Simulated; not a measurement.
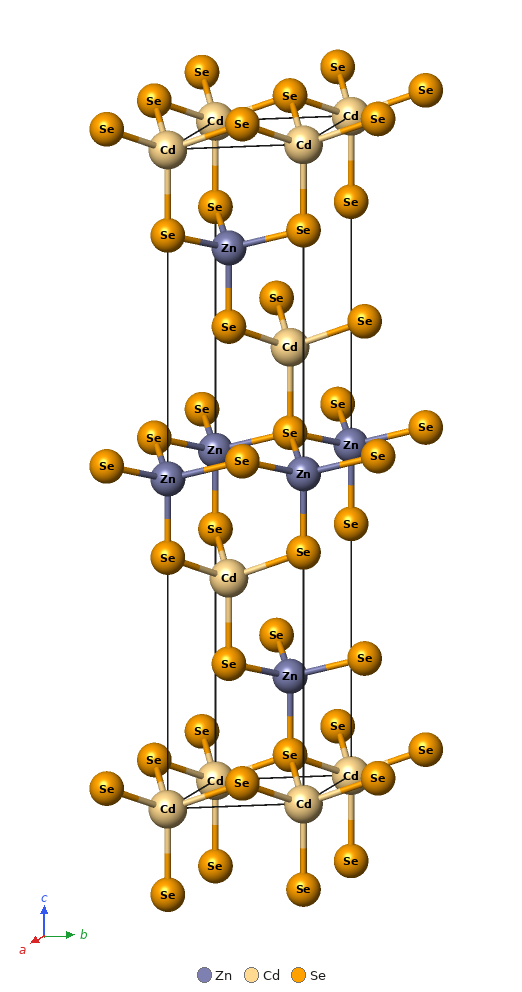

Shown here is a ball-and-stick view of the crystal, taken slightly off an axis. The lines enclose the conventional unit cell; boundary atoms appear with their images. A few atoms beyond the faces are included.

The composition is ZnCdSe₂.

### What is Zn bonded to?

Four Se in a tetrahedral arrangement.

### Describe the environment of the Cd atoms.

Four Se in a tetrahedral arrangement.

### How do the bonded atoms link up through the crystal?

The bonds build a three-dimensional framework.

The structure was taken from a structure listed in the Materials Project. Earlier steps of the study may have refined or changed the cell and positions. It went into a calculation with the program.

Timing: the PBE single point behind this (4 atoms in its input) took 9.7 s (wall time) on 2 threads (processor not recorded). The program was a development build.
